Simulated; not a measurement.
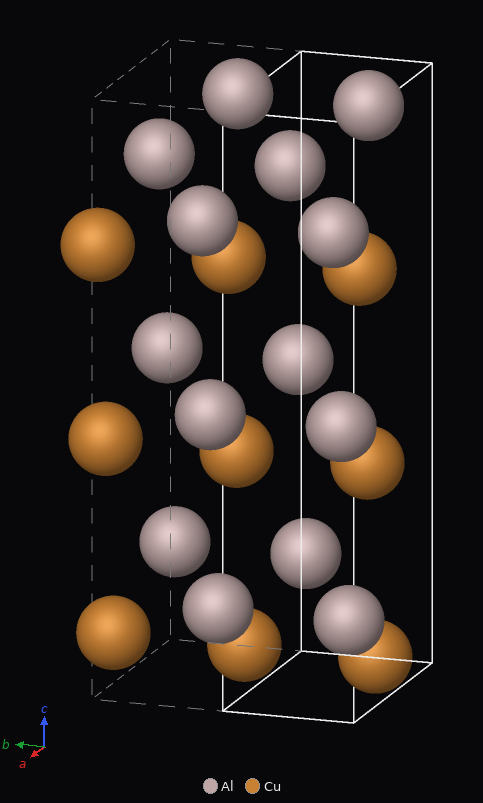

Figure: spheres-only view from a general direction. Shown are 1×2×1 repeats of the conventional unit cell, one of them outlined in solid lines. Cell: a = 4.084 Å, b = 2.846 Å, c = 12.314 Å, α = 90.00°, β = 95.71°, γ = 90.00°.

Summary of the structure:

The stoichiometry is Al2Cu. Space group Pm (No. 6), lattice primitive monoclinic. Content of the cell: 6 Al, 3 Cu (Z = 3).

Provenance: a structure listed in the Materials Project. The cell was then strained or its atoms displaced on purpose. It was run through an electronic-structure code as a DFT input.

At this level of theory the run's own cell isn't at rest (force components up to 3.6 eV/Å), so its distances can differ from those at equilibrium, the more so the softer the solid.

The PBEsol single point behind this (9 atoms in its input) took 54 s of wall time on 2 threads of Intel Xeon at 2.7 GHz, with a peak memory of 1.1 GiB. The host was shared, and the program was a development build.
